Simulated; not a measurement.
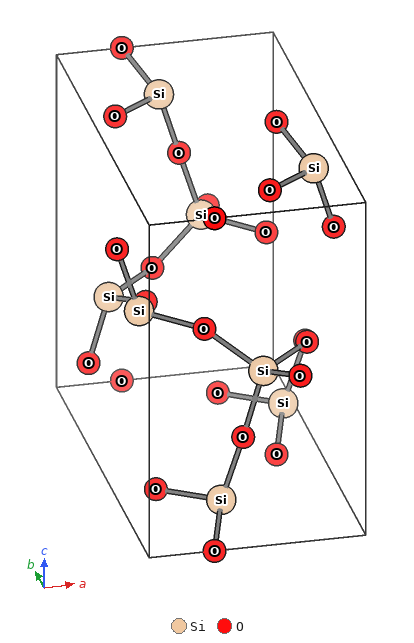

Ball-and-stick drawing of the structure, looking from a general direction. The parallelepiped is the drawn cell (a repeat of the simulation cell).

SiO2, a = 4.90 Å, b = 8.80 Å, c = 8.13 Å, α = 90.00°, β = 90.00°, γ = 89.99°.

Theory: DFT LDA, scalar-relativistic, plane waves, PAW. Numerical settings: a 420 eV plane-wave basis, k-points about 0.23 Å⁻¹ apart, Gaussian smearing of 0.02 eV, no spin polarisation.

Q: Classify it as metallic or gapped, with the value.

A: An insulator at this level, with a gap of 5.55 eV on the k-mesh (the true edges may lie between mesh points, so the gap can be somewhat smaller).

The initial geometry was a structure listed in the Materials Project. The final geometry of a relaxation with DFT LDA, scalar-relativistic, plane waves, PAW is shown.

Time and hardware: a run of the LDA cell relaxation behind this (12 atoms in its input) needed 13 min (wall time) on 2 threads of AMD EPYC 7R43 (Zen 3), with a peak memory of 0.85 GiB. The host was shared with other jobs. The program was a development build.
